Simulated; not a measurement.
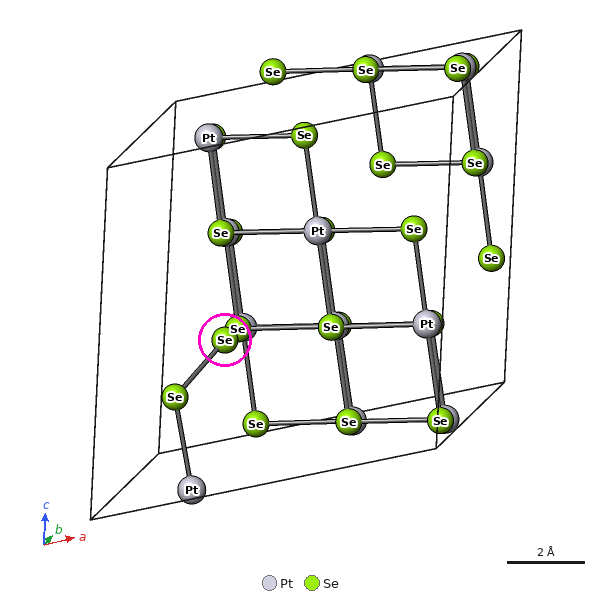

A ball-and-stick picture of a crystal structure, seen slightly off an axis. The supercell is outlined; an atom on or near a face, edge or corner is repeated at each equivalent position. The host is PtSe2, in a cell of 27 sites, and the cell is neutral. A ring marks the defect's site.

> What defect is present?

An interstitial selenium atom. It is bonded to one Se at about 2.3 Å.

The atoms were relaxed in the host's cell with DFT PBE, scalar-relativistic, plane waves, PAW.

Time and hardware: the PBE relaxation behind this (28 atoms in its input) took 4.2 min of wall time on 4 threads of Arm Neoverse V2, with a peak memory of 3.7 GiB. The machine was shared with other jobs. The program was a development build.
